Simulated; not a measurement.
# TaInS2: energies, forces and stress near the listed structure

Aim: see how energy, forces, stress and gap of TaInS2 answer to moves of single atoms, random distortions, swapped elements, distortions that keep the symmetry, other functionals. Nothing is relaxed unless a step says so.

Computed with an electronic-structure code (DFT PBEsol, scalar-relativistic, plane waves, PAW, unless a step's input says otherwise).

## (1) Starting point

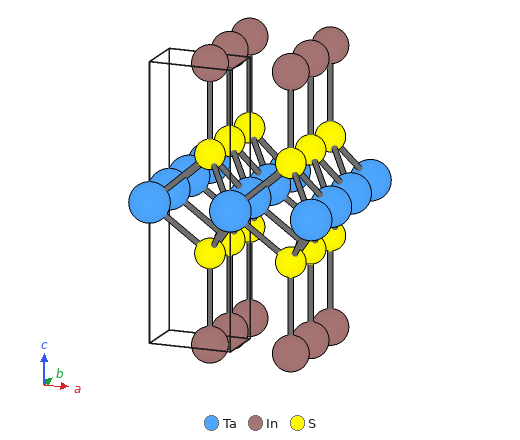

Start, viewed slightly off an axis; tantalum blue, indium brown, sulfur yellow. 2×3×1 cells are drawn. Atoms on the faces are drawn again on the opposite ones.

As a file:

```
CELL_PARAMETERS angstrom
3.31575 0.00000 0.00000
-1.65788 2.87152 0.00000
0.00000 0.00000 8.83041
ATOMIC_POSITIONS crystal
Ta 0.00000 0.00000 0.50000
In 0.66667 0.33333 0.00000
S 0.66667 0.33333 0.67589
S 0.66667 0.33333 0.32411
```

The structure comes from the Materials Project (structure only).

## (2) Another functional, on a distorted cell: r2SCAN

Against the listed cell: strain xx, yy, zz, yz, xz, xy = +1.4, +1.4, -4.6, +0.0, +0.0, +0.0 %; atoms moved by 0.10 Å root mean square, at most 0.14 Å.

The input, input.yaml:

```yaml
crystal:
  lattice:
    - [3.3627349271, 0.0, 0.0]
    - [-1.6813674635, 2.9122138731, 0.0]
    - [0.0, 0.0, 8.4257086552]
  atoms:
    - { symbol: Ta, position: [0.0, 0.0, 0.5] }
    - { symbol: In, position: [0.66666667, 0.33333333, 0.0] }
    - { symbol: S, position: [0.66666667, 0.33333333, 0.6919070119] }
    - { symbol: S, position: [0.66666667, 0.33333333, 0.3080929881] }
basis:
  ecutwfc: 500
kpoints:
  mp_grid: { grid: [15, 15, 6] }
hamiltonian:
  xc: r2scan
scf:
  occupations: { method: gaussian, width: 0.1 }
output:
  forces: true
  stress: true
  eigenvalues: true
  populations: true
```

Output, shortened:

```text
Warning: RAYON_NUM_THREADS=1 ignored (pool sized by the plan → 1); use --threads N
[...]
Pseudopotentials: kind: paw
Pseudopotential: Ta, paw, valence charge 13, recommended cutoff 500 eV (meta_gga), Ta.paw
Pseudopotential: In, paw, valence charge 13, recommended cutoff 500 eV (meta_gga), In.paw
Pseudopotential: S, paw, valence charge 6, recommended cutoff 500 eV (meta_gga), S.paw
Functional definition: r2SCAN
[...]
Crystal: 4 atoms, lattice volume = 82.513 Å³
Basis set: ecut = 500 eV, 2107 PW (Γ), exchange–correlation on 100×100×256 points (64 copies of the dense FFT grid, shifted against one another)
Bands: 23, of which v1, the nominal top of the filled ones, is band 19 counted from 1 (18 counted from 0)
Symmetry: 12 space group operations
Space group: P-6m2 (ITA 187), of the structure as read, at distance tolerance 4.4e-5 Å
k-points: 108 of 1350 (time reversal used)
[...]
SCF iter   1: F=—  HF=-17371.473694 eV  |F-HF|=—  |Δ(HF+E_count)|=         —  Δρ=8.09e-3  dr2=6.33e-2  dr2_τ=3.57e-2  ethr=1.77e-3  ⟨swp⟩=5.5  Hψ=11973  notcnv=0
[...]
SCF iter   8: F=-17371.541437 eV  HF=-17371.541437 eV  |F-HF|=5.06e-10  |Δ(HF+E_count)|=   9.67e-8  Δρ=2.45e-6  dr2=5.44e-9  dr2_τ=4.41e-10  ethr=2.63e-10  ⟨swp⟩=4.7  Hψ=8729  notcnv=0
[...]
SCF converged after 8 iterations
Free energy (F): -17371.541437 eV
[...]
E sigma→0 (E₀):  -17371.538298 eV
Entropy (-TS):   -0.006279 eV (-1.570 meV/atom)
Fermi energy:    10.725570 eV
[...]
--- Forces (eV/Å), atoms counted from 1 ---
  atom   1  Ta     0.00000000    -0.00000000     0.00000000
  atom   2  In     0.00000000    -0.00000000     0.00000000
  atom   3  S      0.00000000    -0.00000000    -1.72322282
  atom   4  S      0.00000000    -0.00000000     1.72322282
[...]
--- Stress (GPa, compression-positive) ---
       -6.410630       0.000000       0.000000
       -0.000000      -6.410630       0.000000
        0.000000       0.000000      -0.225023
  P = ⅓ Tr σ = -4.3488 GPa (-43.488 kbar)
--- Band table (eV; the first three rows and the last of 108) ---
  k-point 0: bands = ["-59.6494", "-25.5138", "-25.3667", "-25.3667", "-5.3675", "-4.6603", "-4.6603", "-4.5130", "-4.5130", "-4.3663", "-3.6942", "1.7967", "5.8993", "6.2004", "7.6213", "7.6213", "8.5416", "8.5416", "11.4005", "12.9661", "12.9661", "13.2942", "13.2942"]
[...]
--- Löwdin populations: 4 sites ---
  site symbol       q [e]
     0     Ta     12.4935
     1     In     12.8725
     2      S      6.2053
     3      S      6.2053
  spilling = 0.005879 (of n_electrons = 38.000000)
```

It took 34 s on 1 thread of an x86-64 CPU, shared host; peak memory 0.73 GiB.

Per atom:

| atom | Löwdin electrons |
| --- | --- |
| Ta1 | 12.49 |
| In2 | 12.87 |
| S3 | 6.21 |
| S4 | 6.21 |

The Löwdin counts miss 0.22 of the 38 electrons, which the atomic orbitals do not span, so they are no charges.

## (3) A distortion that keeps the symmetry

Against the listed cell: strain xx, yy, zz, yz, xz, xy = +1.8, +1.8, -1.2, +0.0, +0.0, +0.0 %; atoms moved by 0.25 Å root mean square, at most 0.35 Å.

The input, input.yaml:

```yaml
crystal:
  lattice:
    - [3.3742074246, 0.0, 0.0]
    - [-1.6871037123, 2.9221493474, 0.0]
    - [0.0, 0.0, 8.7211740457]
  atoms:
    - { symbol: Ta, position: [0.0, 0.0, 0.5] }
    - { symbol: In, position: [0.66666667, 0.33333333, 0.0] }
    - { symbol: S, position: [0.66666667, 0.33333333, 0.7159299199] }
    - { symbol: S, position: [0.66666667, 0.33333333, 0.2840700801] }
basis:
  ecutwfc: 420
kpoints:
  mp_grid: { grid: [15, 15, 6] }
hamiltonian:
  xc: pbesol
scf:
  occupations: { method: gaussian, width: 0.1 }
output:
  forces: true
  stress: true
  eigenvalues: true
  populations: true
```

Output, shortened:

```text
Warning: RAYON_NUM_THREADS=1 ignored (pool sized by the plan → 1); use --threads N
[...]
[... 1 set-up line as earlier in the session ...]
Pseudopotential: Ta, paw, valence charge 13, recommended cutoff 420 eV (normal), Ta.paw
Pseudopotential: In, paw, valence charge 13, recommended cutoff 420 eV (normal), In.paw
Pseudopotential: S, paw, valence charge 6, recommended cutoff 420 eV (normal), S.paw
Functional definition: PBEsol
[...]
Crystal: 4 atoms, lattice volume = 85.990 Å³
Basis set: ecut = 420 eV, 1709 PW (Γ), exchange–correlation on 48×48×120 points (8 copies of the dense FFT grid, shifted against one another)
Bands: 23, of which v1, the nominal top of the filled ones, is band 19 counted from 1 (18 counted from 0)
[... 2 set-up lines as earlier in the session ...]
k-points: 108 of 1350 (time reversal used)
[...]
SCF converged after 7 iterations
Free energy (F): -17103.636658 eV
[...]
E sigma→0 (E₀):  -17103.635449 eV
Entropy (-TS):   -0.002419 eV (-0.605 meV/atom)
Fermi energy:    9.977339 eV
[...]
--- Forces (eV/Å), atoms counted from 1 ---
  atom   1  Ta     0.00000000    -0.00000000     0.00000000
  atom   2  In     0.00000000    -0.00000000     0.00000000
  atom   3  S      0.00000000    -0.00000000    -4.33159406
  atom   4  S     -0.00000000    -0.00000000     4.33159406
[...]
--- Stress (GPa, compression-positive) ---
      -12.897063      -0.000000       0.000000
       -0.000000     -12.897063       0.000000
        0.000000       0.000000     -15.554751
  P = ⅓ Tr σ = -13.7830 GPa (-137.830 kbar)
--- Band table (eV; the first three rows and the last of 108) ---
[... band rows left out ...]
[...]
--- Löwdin populations: 4 sites ---
  site symbol       q [e]
     0     Ta     12.4716
     1     In     12.8781
     2      S      6.2159
     3      S      6.2159
  spilling = 0.005751 (of n_electrons = 38.000000)
```

It took 17 s on 1 thread of an x86-64 CPU, shared host; peak memory 0.59 GiB.

By site:

| atom | Löwdin electrons |
| --- | --- |
| Ta1 | 12.47 |
| In2 | 12.88 |
| S3 | 6.22 |
| S4 | 6.22 |

The Löwdin counts miss 0.22 of the 38 electrons, which the atomic orbitals do not span, so they are no charges.

## (4) One atom moved

Against the listed cell: atom 4 (S) moved by 0.15 Å.

The input, input.yaml:

```yaml
crystal:
  lattice:
    - [3.3157507391, 0.0, 0.0]
    - [-1.6578753695, 2.8715243727, 0.0]
    - [0.0, 0.0, 8.83040617]
  atoms:
    - { symbol: Ta, position: [0.0, 0.0, 0.5] }
    - { symbol: In, position: [0.66666667, 0.33333333, 0.0] }
    - { symbol: S, position: [0.66666667, 0.33333333, 0.67589174] }
    - { symbol: S, position: [0.7119052937, 0.33333333, 0.32410826] }
basis:
  ecutwfc: 420
kpoints:
  mp_grid: { grid: [12, 12, 4] }
hamiltonian:
  xc: pbesol
scf:
  occupations: { method: gaussian, width: 0.1 }
output:
  forces: true
  stress: true
  eigenvalues: true
  populations: true
```

Output, shortened:

```text
Warning: RAYON_NUM_THREADS=1 ignored (pool sized by the plan → 1); use --threads N
[...]
[... 5 set-up lines as earlier in the session ...]
[...]
Crystal: 4 atoms, lattice volume = 84.077 Å³
Basis set: ecut = 420 eV, 1685 PW (Γ), exchange–correlation on 48×48×120 points (8 copies of the dense FFT grid, shifted against one another)
Bands: 23, of which v1, the nominal top of the filled ones, is band 19 counted from 1 (18 counted from 0)
Symmetry: 1 space group operations
Space group: P1 (ITA 1), of the structure as read, at distance tolerance 4.4e-5 Å
k-points: 292 of 576 (time reversal used)
[...]
SCF converged after 7 iterations
Free energy (F): -17105.358686 eV
[...]
E sigma→0 (E₀):  -17105.355592 eV
Entropy (-TS):   -0.006189 eV (-1.547 meV/atom)
Fermi energy:    10.099013 eV
[...]
--- Forces (eV/Å), atoms counted from 1 ---
  atom   1  Ta     1.29486367    -0.12259785     0.20407055
  atom   2  In     0.00690346    -0.00280755    -0.00021681
  atom   3  S     -0.07352734    -0.02080554    -0.07606541
  atom   4  S     -1.22824039     0.14621272    -0.12780528
[...]
--- Stress (GPa, compression-positive) ---
       -2.266871      -1.110654       3.330539
       -1.110654      -2.271798      -0.476719
        3.330539      -0.476719      -1.418960
  P = ⅓ Tr σ = -1.9859 GPa (-19.859 kbar)
--- Band table (eV; the first three rows and the last of 292) ---
[... band rows left out ...]
[...]
--- Löwdin populations: 4 sites ---
  site symbol       q [e]
     0     Ta     12.5843
     1     In     12.9180
     2      S      6.1398
     3      S      6.1360
  spilling = 0.005840 (of n_electrons = 38.000000)
```

It took 45 s on 1 thread of an x86-64 CPU, shared host; peak memory 0.82 GiB.

Site by site:

| atom | Löwdin electrons |
| --- | --- |
| Ta1 | 12.58 |
| In2 | 12.92 |
| S3 | 6.14 |
| S4 | 6.14 |

The Löwdin counts miss 0.22 of the 38 electrons, which the atomic orbitals do not span, so they are no charges.

## (5) Substitution of an element, cell strained: In → Tl, first probe

What differs from the listed cell: Tl takes all sites of In, and lengths are scaled by 1.003 as a first guess of the size; strain xx, yy, zz, yz, xz, xy = +3.5, +3.5, +3.5, +0.0, +0.0, +0.0 %.

The input, input.yaml:

```yaml
crystal:
  lattice:
    - [3.4431367374, 0.0, 0.0]
    - [-1.7215683686, 2.9818438833, 0.0]
    - [0.0, 0.0, 9.1696566727]
  atoms:
    - { symbol: Ta, position: [0.0, 0.0, 0.5] }
    - { symbol: Tl, position: [0.66666667, 0.33333333, 0.0] }
    - { symbol: S, position: [0.66666667, 0.33333333, 0.67589174] }
    - { symbol: S, position: [0.66666667, 0.33333333, 0.32410826] }
basis:
  ecutwfc: 420
kpoints:
  mp_grid: { grid: [6, 6, 2] }
hamiltonian:
  xc: pbesol
scf:
  occupations: { method: gaussian, width: 0.1 }
output:
  forces: true
  stress: true
  eigenvalues: true
```

Output, shortened:

```text
Warning: RAYON_NUM_THREADS=1 ignored (pool sized by the plan → 1); use --threads N
[...]
[... 2 set-up lines as earlier in the session ...]
Pseudopotential: Tl, paw, valence charge 13, recommended cutoff 420 eV (normal), Tl.paw
[... 2 set-up lines as earlier in the session ...]
[...]
Crystal: 4 atoms, lattice volume = 94.144 Å³
Basis set: ecut = 420 eV, 1855 PW (Γ), exchange–correlation on 48×48×128 points (8 copies of the dense FFT grid, shifted against one another)
Bands: 23, of which v1, the nominal top of the filled ones, is band 19 counted from 1 (18 counted from 0)
[... 1 set-up line as earlier in the session ...]
Space group: P-6m2 (ITA 187), of the structure as read, at distance tolerance 4.5e-5 Å
k-points: 14 of 72 (time reversal used)
[...]
SCF iter   1: F=—  HF=-22875.299642 eV  |F-HF|=—  |Δ(HF+E_count)|=         —  Δρ=6.40e-3  dr2=1.28e-1  ethr=1.77e-3  ⟨swp⟩=5.1  Hψ=1517  notcnv=0
[...]
SCF iter   6: F=-22875.288100 eV  HF=-22875.288100 eV  |F-HF|=5.20e-8  |Δ(HF+E_count)|=   1.58e-6  Δρ=8.20e-6  dr2=6.34e-8  ethr=2.63e-10  ⟨swp⟩=4.0  Hψ=1437  notcnv=0
[...]
SCF converged after 6 iterations
Free energy (F): -22875.288100 eV
[...]
E sigma→0 (E₀):  -22875.283041 eV
Entropy (-TS):   -0.010118 eV (-2.529 meV/atom)
Fermi energy:    9.001740 eV
[...]
--- Forces (eV/Å), atoms counted from 1 ---
  atom   1  Ta     0.00000000     0.00000000    -0.00000000
  atom   2  Tl     0.00000000     0.00000000     0.00000000
  atom   3  S     -0.00000000     0.00000000    -1.53753934
  atom   4  S      0.00000000     0.00000000     1.53753934
[...]
--- Stress (GPa, compression-positive) ---
       -9.605567       0.000000      -0.000000
        0.000000      -9.605567      -0.000000
       -0.000000      -0.000000      -8.261907
  P = ⅓ Tr σ = -9.1577 GPa (-91.577 kbar)
--- Band table (eV; the first three rows and the last of 14) ---
[... band rows left out ...]
[...]
```

Wall time 2.4 s (1 thread of an x86-64 CPU, shared host); peak memory 0.47 GiB.

## (6) One element swapped, cell strained: In → Tl

Edit input.yaml of step 5 so:

```diff
@@ -13,3 +13,3 @@
 kpoints:
-  mp_grid: { grid: [6, 6, 2] }
+  mp_grid: { grid: [15, 15, 6] }
 hamiltonian:
```

Output, shortened:

```text
Warning: RAYON_NUM_THREADS=1 ignored (pool sized by the plan → 1); use --threads N
[...]
[... 5 set-up lines as earlier in the session ...]
[...]
Crystal: 4 atoms, lattice volume = 94.144 Å³
Basis set: ecut = 420 eV, 1855 PW (Γ), exchange–correlation on 48×48×128 points (8 copies of the dense FFT grid, shifted against one another)
Bands: 23, of which v1, the nominal top of the filled ones, is band 19 counted from 1 (18 counted from 0)
[... 2 set-up lines as earlier in the session ...]
k-points: 108 of 1350 (time reversal used)
[...]
SCF iter   1: F=—  HF=-22875.346796 eV  |F-HF|=—  |Δ(HF+E_count)|=         —  Δρ=5.95e-3  dr2=6.11e-2  ethr=1.77e-3  ⟨swp⟩=5.2  Hψ=11844  notcnv=0
[...]
SCF iter   7: F=-22875.338307 eV  HF=-22875.338307 eV  |F-HF|=3.51e-8  |Δ(HF+E_count)|=   8.85e-9  Δρ=5.40e-6  dr2=6.11e-8  ethr=2.63e-10  ⟨swp⟩=3.3  Hψ=9894  notcnv=0
[...]
SCF converged after 7 iterations
Free energy (F): -22875.338307 eV
[...]
E sigma→0 (E₀):  -22875.334077 eV
Entropy (-TS):   -0.008461 eV (-2.115 meV/atom)
Fermi energy:    8.919377 eV
[...]
--- Forces (eV/Å), atoms counted from 1 ---
  atom   1  Ta    -0.00000000     0.00000000    -0.00000000
  atom   2  Tl     0.00000000     0.00000000     0.00000000
  atom   3  S     -0.00000000     0.00000000    -1.60454717
  atom   4  S      0.00000000     0.00000000     1.60454717
[...]
--- Stress (GPa, compression-positive) ---
       -9.590953       0.000000      -0.000000
        0.000000      -9.590953      -0.000000
       -0.000000      -0.000000      -8.608916
  P = ⅓ Tr σ = -9.2636 GPa (-92.636 kbar)
--- Band table (eV; the first three rows and the last of 108) ---
[... band rows left out ...]
[...]
```

Run time: 14 s. Hardware: 1 thread of an x86-64 CPU, shared host; peak memory 0.6 GiB.

## (7) A change within the space group

Against the listed cell: strain xx, yy, zz, yz, xz, xy = -4.4, -4.4, +1.6, +0.0, +0.0, +0.0 %; atoms moved by 0.06 Å root mean square, at most 0.08 Å.

The input, input.yaml:

```yaml
crystal:
  lattice:
    - [3.1686971938, 0.0, 0.0]
    - [-1.5843485969, 2.7441722668, 0.0]
    - [0.0, 0.0, 8.9686020266]
  atoms:
    - { symbol: Ta, position: [0.0, 0.0, 0.5] }
    - { symbol: In, position: [0.66666667, 0.33333333, 0.0] }
    - { symbol: S, position: [0.66666667, 0.33333333, 0.6855009032] }
    - { symbol: S, position: [0.66666667, 0.33333333, 0.3144990968] }
basis:
  ecutwfc: 420
kpoints:
  mp_grid: { grid: [15, 15, 6] }
hamiltonian:
  xc: pbesol
scf:
  occupations: { method: gaussian, width: 0.1 }
output:
  forces: true
  stress: true
  eigenvalues: true
  populations: true
```

Output, shortened:

```text
Warning: RAYON_NUM_THREADS=1 ignored (pool sized by the plan → 1); use --threads N
[...]
[... 5 set-up lines as earlier in the session ...]
[...]
Crystal: 4 atoms, lattice volume = 77.986 Å³
Basis set: ecut = 420 eV, 1517 PW (Γ), exchange–correlation on 48×48×120 points (8 copies of the dense FFT grid, shifted against one another)
Bands: 23, of which v1, the nominal top of the filled ones, is band 19 counted from 1 (18 counted from 0)
[... 1 set-up line as earlier in the session ...]
Space group: P-6m2 (ITA 187), of the structure as read, at distance tolerance 4.3e-5 Å
k-points: 108 of 1350 (time reversal used)
[...]
SCF converged after 7 iterations
Free energy (F): -17105.296773 eV
[...]
E sigma→0 (E₀):  -17105.292772 eV
Entropy (-TS):   -0.008003 eV (-2.001 meV/atom)
Fermi energy:    11.118892 eV
[...]
--- Forces (eV/Å), atoms counted from 1 ---
  atom   1  Ta     0.00000000     0.00000000     0.00000000
  atom   2  In    -0.00000000     0.00000000     0.00000000
  atom   3  S      0.00000000     0.00000000    -0.87528995
  atom   4  S     -0.00000000     0.00000000     0.87528995
[...]
--- Stress (GPa, compression-positive) ---
        4.729144      -0.000000      -0.000000
        0.000000       4.729144       0.000000
       -0.000000       0.000000      -7.957551
  P = ⅓ Tr σ = 0.5002 GPa (5.002 kbar)
--- Band table (eV; the first three rows and the last of 108) ---
[... band rows left out ...]
[...]
--- Löwdin populations: 4 sites ---
  site symbol       q [e]
     0     Ta     12.6247
     1     In     12.9051
     2      S      6.1250
     3      S      6.1250
  spilling = 0.005797 (of n_electrons = 38.000000)
```

It took 15 s on 1 thread of an x86-64 CPU, shared host; peak memory 0.57 GiB.

Per atom:

| atom | Löwdin electrons |
| --- | --- |
| Ta1 | 12.62 |
| In2 | 12.91 |
| S3 | 6.12 |
| S4 | 6.12 |

The Löwdin counts miss 0.22 of the 38 electrons, which the atomic orbitals do not span, so they are no charges.

## (8) A random distortion, cell strained

The change: strain xx, yy, zz, yz, xz, xy = +0.5, -0.8, +0.2, +0.8, -2.0, +0.8 %; atoms moved by 0.06 Å root mean square, at most 0.08 Å.

The input, input.yaml:

```yaml
crystal:
  lattice:
    - [3.3323626503, 0.0249344456, -0.0663150148]
    - [-1.6445874618, 2.8370899885, 0.0558999804]
    - [-0.1766081234, 0.0699368169, 8.8436517793]
  atoms:
    - { symbol: Ta, position: [0.0109125432, 0.0195993461, 0.4957148064] }
    - { symbol: In, position: [0.6600317824, 0.3257937806, 0.0025264976] }
    - { symbol: S, position: [0.653095271, 0.3053098869, 0.6764942038] }
    - { symbol: S, position: [0.6759573974, 0.3492969765, 0.3252644922] }
basis:
  ecutwfc: 420
kpoints:
  mp_grid: { grid: [12, 12, 4] }
hamiltonian:
  xc: pbesol
scf:
  occupations: { method: gaussian, width: 0.1 }
output:
  forces: true
  stress: true
  eigenvalues: true
  populations: true
```

Output, shortened:

```text
Warning: RAYON_NUM_THREADS=1 ignored (pool sized by the plan → 1); use --threads N
[...]
[... 5 set-up lines as earlier in the session ...]
[...]
Crystal: 4 atoms, lattice volume = 83.934 Å³
Basis set: ecut = 420 eV, 1667 PW (Γ), exchange–correlation on 48×48×120 points (8 copies of the dense FFT grid, shifted against one another)
Bands: 23, of which v1, the nominal top of the filled ones, is band 19 counted from 1 (18 counted from 0)
[... 2 set-up lines as earlier in the session ...]
k-points: 292 of 576 (time reversal used)
[...]
SCF converged after 7 iterations
Free energy (F): -17105.335456 eV
[...]
E sigma→0 (E₀):  -17105.332396 eV
Entropy (-TS):   -0.006120 eV (-1.530 meV/atom)
Fermi energy:    10.113912 eV
[...]
--- Forces (eV/Å), atoms counted from 1 ---
  atom   1  Ta     0.15300329    -1.13780417     1.13869228
  atom   2  In    -0.00139478     0.00615974    -0.04811979
  atom   3  S      0.47405979     0.77323235    -0.47796119
  atom   4  S     -0.62566656     0.35841398    -0.61260413
[...]
--- Stress (GPa, compression-positive) ---
       -1.401432      -1.155241       3.552457
       -1.155241      -2.104817       1.120741
        3.552457       1.120741      -1.471398
  P = ⅓ Tr σ = -1.6592 GPa (-16.592 kbar)
--- Band table (eV; the first three rows and the last of 292) ---
[... band rows left out ...]
[...]
--- Löwdin populations: 4 sites ---
  site symbol       q [e]
     0     Ta     12.5870
     1     In     12.9167
     2      S      6.1532
     3      S      6.1204
  spilling = 0.005858 (of n_electrons = 38.000000)
```

Wall time 46 s (1 thread of an x86-64 CPU, shared host); peak memory 0.82 GiB.

By site:

| atom | Löwdin electrons |
| --- | --- |
| Ta1 | 12.59 |
| In2 | 12.92 |
| S3 | 6.15 |
| S4 | 6.12 |

The Löwdin counts miss 0.22 of the 38 electrons, which the atomic orbitals do not span, so they are no charges.

## (9) Results

```
step                                             case  energy (meV/atom)  pressure (GPa)  largest force (eV/Å)  gap on the mesh (eV)
   2  another functional, on a distorted cell: r2SCAN                n/a            -4.3                  1.72                  0.00
   3             a distortion that keeps the symmetry               +0.0           -13.8                  4.33                  0.00
   4                                   one atom moved            -430.0*            -2.0                  1.32                  0.00
   6      one element swapped, cell strained: In → Tl                n/a            -9.3                  1.60                  0.00
   7                  a change within the space group             -414.3             0.5                  0.88                  0.00
   8               a random distortion, cell strained            -424.2*            -1.7                  1.62                  0.00
```

Energies are counted from step 3, with the smearing taken to zero; a star marks another k mesh, which can shift energies by itself, so starred rows don't rank against the others. Other atoms or functionals have another zero of energy (n/a). A gap of 0.00 means none on the mesh at this level.

**Reading.** Among the distorted cells of the listed formula and level the largest force, 4.33 eV/Å, comes in step 3, shared by 2 atoms. The distorted cells of the listed formula and level show no gap on the mesh. Spin-orbit coupling is left out for Ta, Tl.
